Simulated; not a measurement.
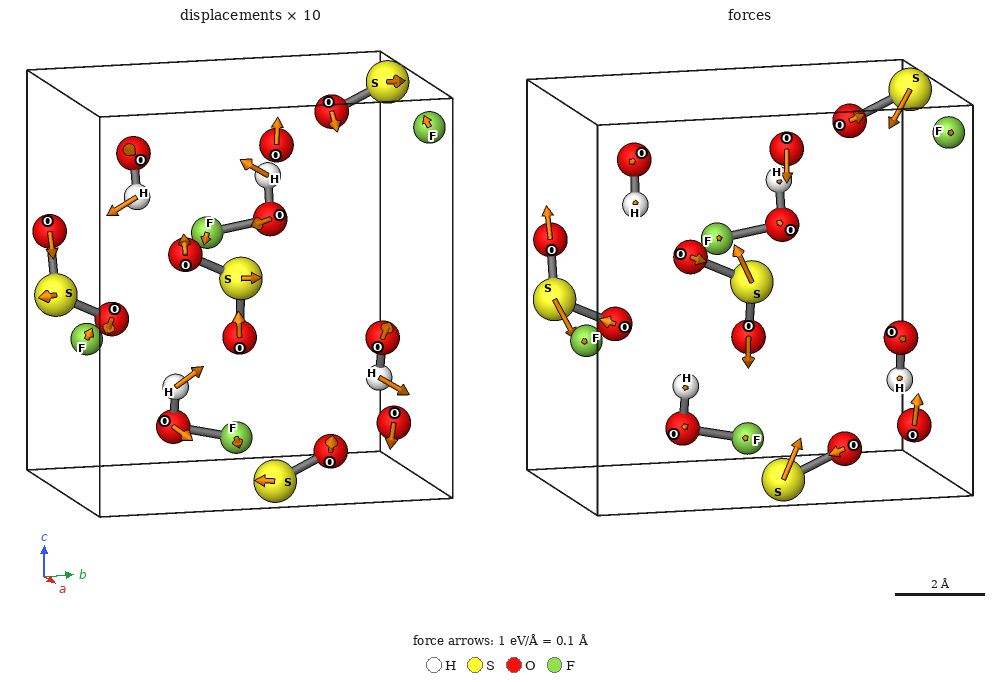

Left: solid HSO3F (set up in P2_12_12_1) in its unrelaxed database cell, with orange arrows for the displacements applied to it (without the part that the change of the cell carries along). Right: the displaced structure with the computed forces. Besides, the cell is strained by +6.3 % along b, −2.4 % along c, −3.0 % along a (volume +0.7 %). A ball-and-stick model of the cell of the calculation, seen slightly off an axis.

Computed with an electronic-structure code, DFT PBE+D3(BJ), scalar-relativistic, plane waves, PAW. Set-up: plane-wave cutoff 420 eV; k-point mesh 6 × 4 × 4; occupations gaussian; smearing width 0.02 eV; no spin polarisation.

Q: Where do the forces point?

A: Atoms are displaced by up to 0.08 Å (root mean square over those that move 0.06 Å) relative to the cell. No relaxation follows. Energy change: +126 meV per atom. The pressure goes from −0.1 to 0.0 GPa. The principal stresses (compression positive) are 10.8 GPa along c, 0.6 GPa along a, −11.5 GPa along b. The largest forces, 10 eV/Å, act on 4 S atoms of the calculation's cell. The forces point partly back along the displacements (cosine −0.38). Some distances before and after: O–S 1.450 → 1.354 to 1.575 Å, F–O 1.462 → 1.519 Å, H–O 0.990 → 1.019 Å. The space group stays P2_12_12_1 (No. 19).

Time and hardware: of two timed runs behind this (PBE+D3(BJ) single point; inputs of 24 atoms), the shorter needed 92 s of wall time and the longer 96 s, on 4 threads of Arm Neoverse N1. Launch command: `dft run input.yaml --threads 4 --pin off --max-ram 7168MiB --backend cpu --events-out ev --progress --plain --runs-dir out`. The hosts were shared with other jobs. The program was a development build.
